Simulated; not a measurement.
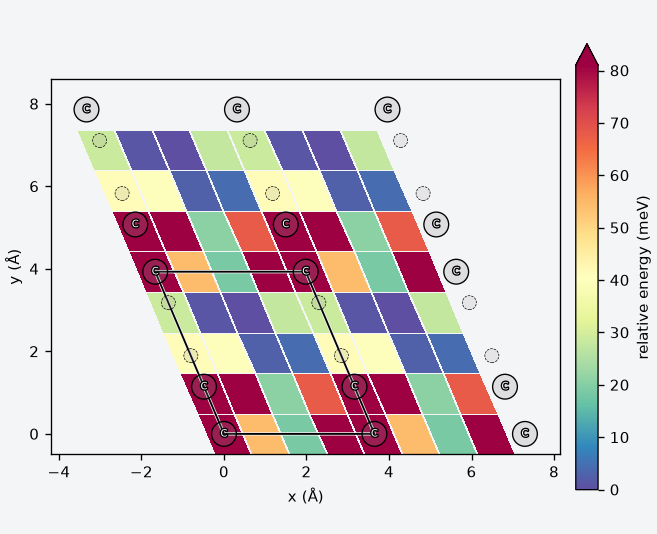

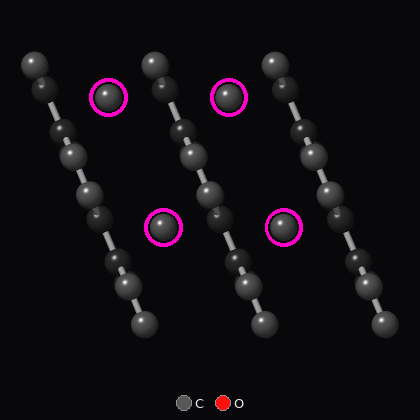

Energy landscape of CO on a C(110) slab cut from the R-3m phase, its upper half relaxed before the scan (10 atoms of substrate and one adsorbate in a 1 × 1 cell). CO (O end down) is moved over the surface cell at a fixed height above a rigid substrate; the origin of the map has the adsorbate above C9; the height is held at 2.70 Å. Places are given modulo a cell vector. The map is drawn in real space over the plane of the surface. The scan uses a 4 × 4 grid. Energies: meV, counted from the lowest grid point. With one adsorbate in each 1 × 1 cell, its nearest image is 3.6 Å away, so neighbouring adsorbates interact. At a fixed height the lowest place need not be the adsorption site. All numbers below come from DFT PBE+D3(BJ), scalar-relativistic, plane waves, PAW. Settings: cutoff 420 eV, k-mesh 8×7×1, gaussian smearing 0.05 eV, no spin polarisation.

The picture shows one coloured cell a grid point, labelled circles for the atoms of the top layer and small ones for the second layer, the outline of one cell of the 2 × 2 shown, one colour for all values above the top of the scale. The second picture is the structure at the lowest point; rings mark the moved atoms.

Q: Describe this landscape.

A: The lowest grid point is at (2/4, 3/4) of the cell vectors. The highest grid point, (0/4, 1/4) of the cell vectors, lies 160 meV above the lowest.

Time for the 16 points that were run: 12 min on 1 thread of Arm Neoverse V1, with other jobs on the host.

PAW datasets: the set soft_1.
